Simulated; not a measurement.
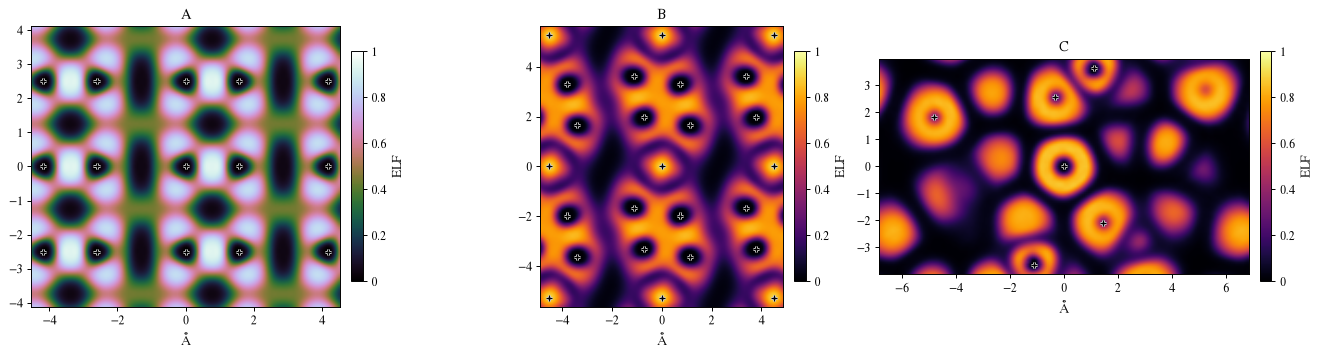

The electron localisation function of 3 systems, each on a plane through atoms (crosses mark nuclei in the plane).

These are results of DFT PBE, scalar-relativistic, plane waves, PAW, not measurements.

System 1: C, the (11̄0) plane of the conventional cell. Space group P6₃/mmc.

```
C
1.0
     2.51156    0.00000    0.00000
    -1.25578    2.17508    0.00000
     0.00000    0.00000    4.18036
C
4
Direct
  0.33333 0.66667 0.06273
  0.66667 0.33333 0.56273
  0.33333 0.66667 0.43727
  0.66667 0.33333 0.93727
```

System 2: FeB₄, the (001) plane of the conventional cell. Space group Pnnm; computed without spin polarisation.

System 3: SrWO₄, the (111) plane of the conventional cell. Space group I4₁/a; a structure from a database of computed crystals, not necessarily the ambient phase; changed on purpose from its base cell (volume × 0.94, shape and atoms relaxed); computed pressure about 5 GPa in this cell.

```
Sr W O
1.0
     5.39093    0.00000    0.00000
     0.00000    5.39093    0.00000
     0.00000    0.00000   11.81066
Sr W O
4 4 16
Cartesian
  0.0000 2.6955 2.9527
  2.6955 0.0000 8.8580
  0.0000 0.0000 0.0000
  2.6955 2.6955 5.9053
  2.6955 0.0000 2.9527
  0.0000 2.6955 8.8580
  0.0000 0.0000 5.9053
  2.6955 2.6955 0.0000
  3.9700 1.9124 0.9899
  1.2746 4.6079 6.8952
  3.4785 1.2746 3.9425
  0.7830 3.9700 9.8478
  1.9124 4.1163 3.9425
  4.6079 1.4209 9.8478
  1.4209 3.4785 0.9899
  4.1163 0.7830 6.8952
  1.2746 1.9124 7.8681
  3.9700 4.6079 1.9628
  0.7830 1.2746 4.9155
  3.4785 3.9700 10.8208
  1.9124 1.4209 10.8208
  4.6079 4.1163 4.9155
  1.4209 0.7830 1.9628
  4.1163 3.4785 7.8681
```

### Which map belongs to which system?

Panel A is system 1, C: the plane holds C. C–C (1.57 Å): the ELF peaks at about 0.95 between the atoms: a shared electron pair. Panel B is system 2, FeB₄: the plane holds Fe and B. B–B (1.70 Å): the ELF peaks at about 0.85 between the atoms. Panel C is system 3, SrWO₄: the plane holds Sr, W and O. W–O (1.79 Å): the ELF peaks at about 0.75 in the valence shell of O, 0.5 Å from its nucleus, and drops to about 0.30 between the two atoms.

Wall times: PBE cell relaxation (4 atoms), 2.1 s on one thread of Intel Xeon Platinum 8488C (Sapphire Rapids); PBE single point (10 atoms), 51 s on 4 threads of Intel Xeon Platinum 8375C (Ice Lake); PBE fixed-volume relaxation (12 atoms), 55 s on 4 threads of Intel Xeon Platinum 8259CL (Skylake/Cascade Lake). Launch command of the longest: `dft run input.yaml --threads 4 --pin off --max-ram 10240MiB --backend cpu --events-out ev --progress --plain --runs-dir out`. This isn't a like-for-like benchmark. The hosts were shared with other jobs. The program was a development build.
